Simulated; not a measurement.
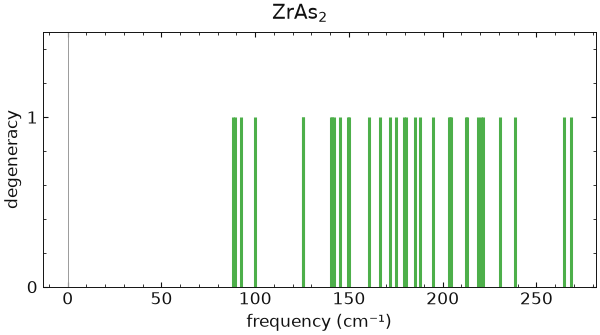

The plot gives the computed zone-centre optical phonon frequencies (the three acoustic modes are left out) for ZrAs₂, space group Pnma (No. 62).

The given structure:
```
Zr As
1.0
     6.74883    0.00000    0.00000
     0.00000    3.66945    0.00000
     0.00000    0.00000    9.01430
Zr As
4 8
Direct
  0.77065 0.75000 0.83762
  0.22935 0.25000 0.16238
  0.72935 0.25000 0.33762
  0.27065 0.75000 0.66238
  0.91755 0.75000 0.14670
  0.08245 0.25000 0.85330
  0.58245 0.25000 0.64670
  0.41755 0.75000 0.35330
  0.87847 0.75000 0.54243
  0.12153 0.25000 0.45757
  0.62153 0.25000 0.04243
  0.37847 0.75000 0.95757
```

How it was computed, with an electronic-structure code: harmonic phonon frequencies at the zone centre with atoms at rest in the given cell, without the long-range term of polar modes, the three translations left out, imaginary frequencies are negative; plane waves with PAW datasets, Γ-centred k mesh. Level: PBEsol, no spin polarisation.

- wave cutoff: 420 eV
- k mesh: 6×10×4
- occupations: Fermi–Dirac
- smearing width: 0.15 eV
- pressure: 0 GPa
- phonon method: linear response

Question: What do the frequencies say about stability?

Answer: No frequency is imaginary, so the structure is stable to these displacements (zone-boundary modes weren't tested here).

Question: Where does the highest mode lie?

Answer: The highest mode lies at 268.3 cm⁻¹.

Caveats: metal sensitive to the k mesh.

The computed values:

| frequency (cm⁻¹) |
| --- |
| 88.3 |
| 89.3 |
| 92.3 |
| 99.8 |
| 125.3 |
| 125.5 |
| 140.3 |
| 141.2 |
| 141.9 |
| 145.4 |
| 149.4 |
| 150.2 |
| 160.6 |
| 166.4 |
| 172.0 |
| 175.0 |
| 179.2 |
| 180.2 |
| 185.0 |
| 187.8 |
| 194.7 |
| 203.2 |
| 203.9 |
| 204.3 |
| 212.6 |
| 213.2 |
| 219.0 |
| 220.5 |
| 221.7 |
| 230.7 |
| 238.4 |
| 264.5 |
| 268.3 |

The PBEsol phonon run behind this needed 16 min of wall time on 4 threads of Arm Neoverse V1, with a peak memory of 5.9 GiB. The command was `dft run input.yaml --threads 4 --pin off --max-ram 12288MiB --backend cpu --events-out ev --progress --plain --runs-dir out`. The host was shared, and the program was a development build.
